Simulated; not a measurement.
```cif
data_structure
_symmetry_space_group_name_H-M 'P 1'
_symmetry_Int_Tables_number 1
_cell_length_a 3.8739
_cell_length_b 3.8739
_cell_length_c 25.8482
_cell_angle_alpha 90.000
_cell_angle_beta 90.000
_cell_angle_gamma 90.000
_cell_volume 387.91
loop_
_atom_site_label
_atom_site_type_symbol
_atom_site_fract_x
_atom_site_fract_y
_atom_site_fract_z
_atom_site_occupancy
P1 P 0.00000 0.50000 0.32884 1
Al1 Al 0.50000 0.50000 0.38183 1
P2 P 0.50000 0.00000 0.43482 1
Al2 Al 0.00000 0.99665 0.48629 1
P3 P 0.00002 0.49754 0.54092 1
Al3 Al 0.50001 0.53736 0.59229 1
H1 H 0.49993 0.92292 0.62622 1
H2 H 0.50004 0.22532 0.63735 1
```

Relaxed with some atoms held in place (force components of up to 0.5 eV/Å remain on those).

Theory: DFT r2SCAN, scalar-relativistic, plane waves, PAW.

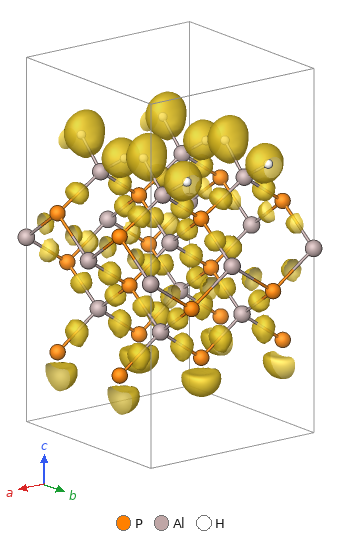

Al3P3H2 (slab). Isosurface of the electron localisation function at 0.9 (yellow), seen at an oblique angle. Only the valence region is drawn (cores and ρ < 0.01 e/Å³ removed). Sticks mark near contacts.

Core electrons are frozen (PAW), and the valence fields are smoothed inside the atomic spheres.

### Identify the bonds, lone pairs and shells in this picture.

The ELF exceeds this value in ten regions between bonded Al–P atoms, two regions around hydrogen nuclei and one lobe on P, pointing away from the bonds (lone pairs), counted in one cell of 8 atoms. Counts are for one cell; the picture repeats the cell along the surface. Profiles from the grid: Al–H (1.68 Å): the ELF peaks at about 1 in the valence shell of H, 0.6 Å from its nucleus, and is about 1 at the midpoint. Al–P (2.35 Å): the ELF peaks at about 0.95 between the atoms.

### Does the calculation make it a metal, or give it a gap?

It has no gap at the Fermi level at this level of theory.

Cost: the r2SCAN relaxation behind this (8 atoms in its input) took 2.9 min of wall time on 4 threads of Intel Xeon Platinum 8488C (Sapphire Rapids), with a peak memory of 1.5 GiB. Command: `dft run input.yaml --threads 4 --pin off --max-ram 10240MiB --backend cpu --events-out ev --progress --plain --runs-dir out`. The host was shared, so the time is rough. The program was a development build.
